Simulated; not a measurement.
System: Cu.

The calculation's input:

```
crystal:
  lattice:
    - [0.226789683, 1.9277123052, 1.9277123052]
    - [1.9277123052, 0.226789683, 1.9277123052]
    - [1.9277123052, 1.9277123052, 0.226789683]
  atoms:
    - { symbol: Cu, position: [0.0, 0.0, 0.0] }
basis:
  ecutwfc: 420
kpoints:
  mp_grid: { grid: [24, 24, 24] }
hamiltonian:
  xc: pbesol
scf:
  occupations: { method: gaussian, width: 0.15 }
output:
  forces: true
  stress: true
  eigenvalues: true
  write_density: true
  write_potential: true
  elf: true
  volumetric_format: npy
```

Run with:

```sh
dft run input.yaml --threads 1 --pin off --max-ram 1228MiB --backend cpu --events-out ev --progress --plain --runs-dir out
```

Below, planes, directions and counts refer to the conventional cell (a = 2.41 Å, b = 2.41 Å, c = 7.07 Å, α = 90.00°, β = 90.00°, γ = 120.00°).

Space group R-3m; computed without spin polarisation.

All numbers below come from DFT PBEsol, scalar-relativistic, plane waves, PAW.

Q: What can the converged electron localisation function tell about the bonding?

A: Cu–Cu (2.41 Å): the ELF is about 0.20 at the midpoint: no shared electron pair shows on this line.

Q: Does the calculation give a band gap?

A: It has no gap at the Fermi level at this level of theory.

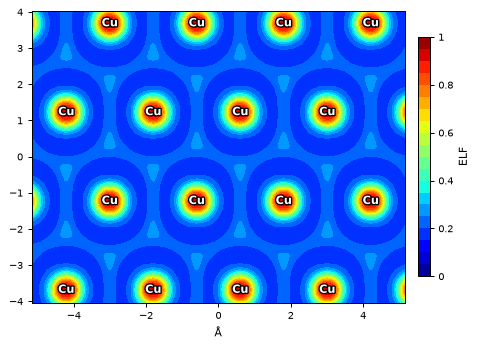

Computed electron localisation function on the (101) plane of the conventional cell. 

Core electrons are frozen (PAW), and the valence fields are smoothed inside the atomic spheres.

Time and hardware: a run of the PBEsol single point behind this took 15 s of wall time on one thread of Arm Neoverse V2, with a peak memory of 0.44 GiB. The host was shared with other jobs. The program was a development build.
